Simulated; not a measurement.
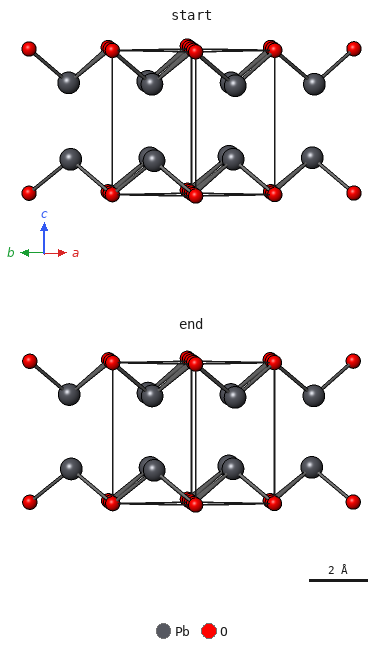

The structure of a crystal of PbO (set up in P4/nmm) before (top) and after (bottom) a relaxation, at one scale.

Style: ball-and-stick. Shown: the cell of the calculation, repeated 2 × 2 × 1 with one cell outlined, from a free direction.

The run lets cell and atoms move.

Computed with an electronic-structure code, Kohn-Sham DFT of a periodic cell, r2SCAN, built-in PAW.

Input file:
```yaml
crystal:
  lattice:
    - [3.99, 0.0, 0.0]
    - [0.0, 3.99, 0.0]
    - [0.0, 0.0, 5.01]
  atoms:
    - { symbol: Pb, position: [0.5, 0.0, 0.76] }
    - { symbol: Pb, position: [0.0, 0.5, 0.24] }
    - { symbol: O, position: [0.5, 0.5, 0.0] }
    - { symbol: O, position: [0.0, 0.0, 0.0] }
hamiltonian:
  xc: r2scan
  pseudopotentials: { kind: paw }
kpoints:
  mp_grid: { grid: [7, 7, 6] }
scf:
  occupations: { method: fermi_dirac, width: 0.05 }
output:
  forces: true
  stress: true
  eigenvalues: true
  write_density: true
  write_potential: true
  elf: true
  volumetric_format: npy
relax:
  f_tol: 0.01
  max_steps: 40
  cell: { stress_tol: 0.05, p_target: 2.0 }
```

Command:
```bash
dft run input.yaml --threads 2 --pin off --max-ram 5632MiB --backend cpu --events-out ev --progress --plain --runs-dir out
```

Question: Describe what moved and what it gained.

Answer: The largest moves relative to the cell, 0.006 Å, are those of Pb atoms. O stays in place. The drawn cell changes as follows: a = b 3.990 → 3.973 Å (−0.4 %), c 5.010 → 4.897 Å (−2.3 %); the volume changes by −3.1 %. Near-neighbour distances that change, for instance: O–Pb 2.329 → 2.311 Å. The space group stays P4/nmm (No. 129). After 4 accepted moves (5 points after the start) the energy has risen by 3.6 meV per atom. With the target pressure of 2 GPa, the enthalpy E + pV changes by −4.2 meV per atom. The largest force component goes from 0.39 to 0.0018 eV/Å. Pressure: −0.31 GPa at the start and 2.02 GPa at the end. The SCF was repeated once at an unchanged geometry on a basis and grid sized afresh for the cell, which shifted the energy by 0.2 meV per atom at most.

Limits of the set-up: without a dispersion correction the spacing of layers or molecules that only dispersion holds together is unreliable.

Cost: the r2SCAN cell relaxation behind this (4 atoms in its input) took 65 s of wall time on 2 threads of Arm Neoverse N1, with a peak memory of 0.56 GiB. The host was shared, so the time is rough. The program was a development build.
